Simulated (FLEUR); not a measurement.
# SmS: 5 runs along one coordinate

System: SmS (Fm-3m, 2 atoms in the cell).
Method: Kohn-Sham DFT of a periodic cell, RPBE, all-electron, spin-polarised (FLEUR MaX-R8.1 (later development tree)).

The 5 runs differ only in the geometry, by an even scaling of the cell at fixed fractional positions. The structure derives from an entry of the Crystallography Open Database.

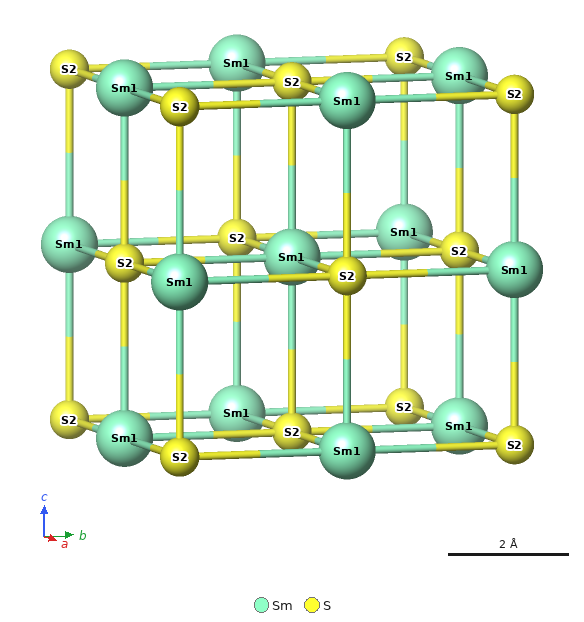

Figure 1. The structure of run 3 (ball-and-stick view of the cell 4 times as large as that of the calculation, set on its symmetry axes, seen slightly off an axis; atoms are numbered from 1 in the order of the input).

**Input of run 3**
```
<?xml version="1.0" encoding="UTF-8" standalone="no"?>
<fleurInput fleurInputVersion="0.39">
   <comment>
      SmS                                                                                                 
   </comment>
   <calculationSetup>
      <cutoffs Kmax="4.58" Gmax="14.2" GmaxXC="14.2" numbands="0"/>
      <scfLoop itmax="60" minDistance="0.00001" maxIterBroyd="15" imix="Anderson" alpha="0.05" precondParam="0.0" spinf="2.0" sdNocoIR="T"/>
      <coreElectrons ctail="T" frcor="F" kcrel="0" coretail_lmax="0"/>
      <xcFunctional name="Rpbe" relativisticCorrections="F"/>
      <magnetism jspins="2"/>
      <soc l_soc="F" theta="0.0" phi="0.0" spav="F"/>
      <expertModes spex="0" secvar="F"/>
      <geometryOptimization l_f="F" forcealpha="1.0" forcemix="BFGS" epsdisp="0.00001" epsforce="0.00001"/>
      <ldaU l_linMix="F" mixParam="0.05" spinf="1.0"/>
   </calculationSetup>
   <cell>
      <bzIntegration valenceElectrons="22.0" mode="hist" fermiSmearingEnergy="0.00183747">
         <kPointListSelection listName="default-1"/>
         <!-- k-points included here -->
         <xi:include xmlns:xi="http://www.w3.org/2001/XInclude" href="kpts.xml"> </xi:include>
      </bzIntegration>
      <!-- symmetry operations included here -->
      <xi:include xmlns:xi="http://www.w3.org/2001/XInclude" href="sym.xml"> </xi:include>
      <bulkLattice scale="1.0000000000">
         <bravaisMatrix>
            <row-1>    0.0000000000000000     5.5557948063239992     5.5557948063239992</row-1>
            <row-2>    5.5557948063239992     0.0000000000000000     5.5557948063239992</row-2>
            <row-3>    5.5557948063239992     5.5557948063239992     0.0000000000000000</row-3>
         </bravaisMatrix>
      </bulkLattice>
   </cell>
   <atomSpecies>
      <species name="Samarium (5.001" element="Sm" atomicNumber="62">
         <mtSphere radius="2.66" gridPoints="879" logIncrement="0.015"/>
         <atomicCutoffs lmax="11" lnonsphr="8"/>
         <electronConfig flipSpins="F">
            <coreConfig>(1s1/2) (2s1/2) (2p1/2) (2p3/2) (3s1/2) (3p1/2) (3p3/2) (4s1/2) (3d3/2) (3d5/2) (4p1/2) (4p3/2) (4d3/2) (4d5/2)</coreConfig>
            <valenceConfig>(5s1/2) (5p1/2) (5p3/2) (6s1/2) (4f5/2) (4f7/2)</valenceConfig>
            <stateOccupation state="(4f5/2)" spinUp="2.0719285714286" spinDown="0.4995"/>
            <stateOccupation state="(4f7/2)" spinUp="3.4285714285714" spinDown="0.0"/>
         </electronConfig>
         <energyParameters s="6" p="5" d="5" f="4"/>
         <lo type="SCLO" l="0" n="5" eDeriv="0"/>
         <lo type="HELO" l="1" n="6" eDeriv="0"/>
         <lo type="HELO" l="1" n="6" eDeriv="1"/>
         <lo type="SCLO" l="2" n="5" eDeriv="2"/>
         <lo type="SCLO" l="3" n="4" eDeriv="2"/>
      </species>
      <species name="Sulfur (S)" element="S" atomicNumber="16">
         <mtSphere radius="2.14" gridPoints="731" logIncrement="0.016"/>
         <atomicCutoffs lmax="9" lnonsphr="7"/>
         <electronConfig flipSpins="F">
            <coreConfig>(1s1/2) (2s1/2) (2p1/2) (2p3/2)</coreConfig>
            <valenceConfig>(3s1/2) (3p1/2) (3p3/2)</valenceConfig>
            <stateOccupation state="(3p1/2)" spinUp="0.666667" spinDown="0.666667"/>
            <stateOccupation state="(3p3/2)" spinUp="1.333333" spinDown="1.333333"/>
         </electronConfig>
         <energyParameters s="3" p="3" d="3" f="4"/>
         <lo type="SCLO" l="0" n="3" eDeriv="2"/>
         <lo type="SCLO" l="1" n="3" eDeriv="2"/>
         <lo type="SCLO" l="2" n="3" eDeriv="2"/>
         <lo type="SCLO" l="3" n="4" eDeriv="2"/>
      </species>
   </atomSpecies>
   <atomGroups>
      <atomGroup species="Samarium (5.001">
         <relPos label="                   1">1.000/2.000 1.000/2.000 1.000/2.000</relPos>
         <force calculate="T" relaxXYZ="TTT"/>
      </atomGroup>
      <atomGroup species="Sulfur (S)">
         <relPos label="                   2">.0000000000 .0000000000 .0000000000</relPos>
         <force calculate="T" relaxXYZ="TTT"/>
      </atomGroup>
   </atomGroups>
   <output dos="F" band="F" slice="F">
      <checks vchk="F" cdinf="F"/>
      <bandDOS minEnergy="-.5*Htr" maxEnergy="0.5*Htr" sigma="0.015" storeEVData="T"/>
      <vacuumDOS vacdos="F" integ="F" star="F" nstars="0" locx1="0.0" locy1="0.0" locx2="0.0" locy2="0.0" nstm="0" tworkf="0.0"/>
      <unfoldingBand unfoldBand="F" supercellX="1" supercellY="1" supercellZ="1"/>
      <plotting iplot="0" polar="F">
         <plot TwoD="T" vec1="  1.0  0.0  0.0" vec2="  0.0  1.0  0.0" vec3="  0.0  0.0  1.0" zero="  0.0  0.0  0.0" file="plot"/>
      </plotting>
      <chargeDensitySlicing numkpt="0" minEigenval="0.0" maxEigenval="0.0" nnne="0" pallst="F"/>
      <specialOutput eonly="F"/>
      <moessbauerParams electricFieldGradient="T" isomerShift="T" coreHyperfine="T" valenceHyperfine="T"/>
      <magneticCircularDichroism mcd="F" energyLo="-10.0" energyUp="0.0"/>
   </output>
  <!-- We include the file relax.xml here to enable relaxations (see documentation) -->
  <xi:include xmlns:xi="http://www.w3.org/2001/XInclude" href="relax.xml"> <xi:fallback/> </xi:include>
</fleurInput>
```

Command:
```bash
inpgen -f crystal.txt -profile fastHighL; fleur_MPI
```

Lattice vectors (Å) and fractional positions of run 3:
```
   0.000000    2.940000    2.940000
   2.940000    0.000000    2.940000
   2.940000    2.940000    0.000000
Sm  0.500000  0.500000  0.500000
S   0.000000  0.000000  0.000000
```

Run 4 has the same physical settings and fractional positions; its lattice vectors (Å) are:
```
   0.000000    2.978689    2.978689
   2.978689    0.000000    2.978689
   2.978689    2.978689    0.000000
```

**Results, with one run withheld**

```tsv
run	volume per atom (Å³)	free energy per atom, from the lowest run given (meV)
1	23.887	23.59
2	24.396	11.88
3	25.412	0.00
4	26.429	?
5	26.937	5.67
```

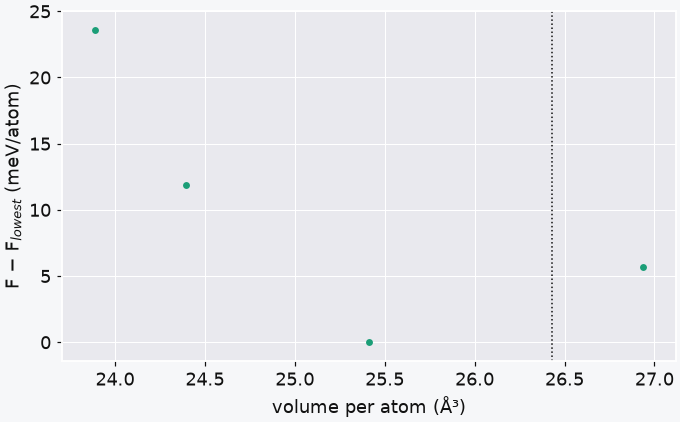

Figure 2. Free energy per atom of the runs given; the dotted line marks run 4.

What should run 4 give?

A quadratic polynomial in V^(−2/3) (the Birch–Murnaghan form), fitted to the 4 runs given, misses them by at most 0.01 meV per atom. With x = V^(−2/3) − 0.11661 Å⁻², it reads F = 2.0365 + 2834.1 x + 6.6032e+05 x² (meV per atom). At run 4 it gives 1.04 meV per atom, and the run itself gives 1.08. The fit has its minimum at 25.822 Å³ per atom, where V d²F/dV² gives 47.7 GPa: the bulk modulus at this level, since symmetry fixes the shape and the positions.

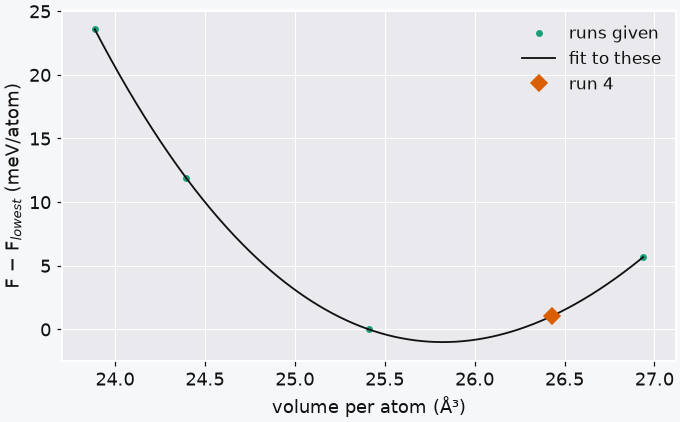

Figure 3. The fit and the withheld run.

**Output (run 4)**
```
Welcome to FLEUR        (www.flapw.de)
      MaX-Release 8.1          (www.max-centre.eu)

 ========== k-point set info ==========
 Selected k-point list: default-1
 k-point list type: mesh
 8 x 8 x 8
 Number of k points: 29

 ------------Calculation Setup---------------------------
 Number of MPI-tasks      :            1
 Number of PE/node        :            1
 Number of OMP-threads    :            1
 Most efficient MPI parallelization for:
           1          29
 Additional eigenvalue parallelization possible
 Number of basis functions:          674
 Approximate size of matrices (H+S) per k-point:         0.007 GB
 --------------------------------------------------------

 Iteration:     1   Distance:      37.92172094 me/bohr^3

 Iteration:     2   Distance:      10.10969220 me/bohr^3

 Iteration:     3   Distance:      13.85142511 me/bohr^3

 Iteration:     4   Distance:      13.06501248 me/bohr^3

 Iteration:     5   Distance:      10.56399527 me/bohr^3

 Iteration:     6   Distance:       5.44596252 me/bohr^3

 Iteration:     7   Distance:       5.44940909 me/bohr^3

 Iteration:     8   Distance:       4.91814697 me/bohr^3

 Iteration:     9   Distance:       4.00340119 me/bohr^3

 Iteration:    10   Distance:       4.04709330 me/bohr^3

 Iteration:    11   Distance:       3.89205444 me/bohr^3

 Iteration:    12   Distance:       2.78071985 me/bohr^3

 Iteration:    13   Distance:       2.94290445 me/bohr^3

 Iteration:    14   Distance:       1.83960182 me/bohr^3

 Iteration:    15   Distance:       1.12581449 me/bohr^3

 Iteration:    16   Distance:       0.83320836 me/bohr^3

 Iteration:    17   Distance:       0.54047407 me/bohr^3

 Iteration:    18   Distance:       0.45241480 me/bohr^3

 Iteration:    19   Distance:       0.14304711 me/bohr^3

 Iteration:    20   Distance:       0.07008235 me/bohr^3

 Iteration:    21   Distance:       0.08035015 me/bohr^3

 Iteration:    22   Distance:       0.06172833 me/bohr^3

 Iteration:    23   Distance:       0.00842790 me/bohr^3

 Iteration:    24   Distance:       0.02088786 me/bohr^3

 Iteration:    25   Distance:       0.00393031 me/bohr^3

 Iteration:    26   Distance:       0.00388926 me/bohr^3

 Iteration:    27   Distance:       0.00037415 me/bohr^3

 Iteration:    28   Distance:       0.00044278 me/bohr^3

 Iteration:    29   Distance:       0.00021969 me/bohr^3

 Iteration:    30   Distance:       0.00019913 me/bohr^3

 Iteration:    31   Distance:       0.00017279 me/bohr^3

 Iteration:    32   Distance:       0.00003441 me/bohr^3

 Iteration:    33   Distance:       0.00000768 me/bohr^3

 ********************************************************************
 Run finished successfully
 Stop message:
   all done
 ********************************************************************
```

Timing: 5 timed runs behind this (RPBE equation of state; inputs of 2 atoms) needed 6.2 to 7.6 min of wall time each (median 7.2 min), on one thread of Arm Neoverse N1. The hosts were shared with other jobs.
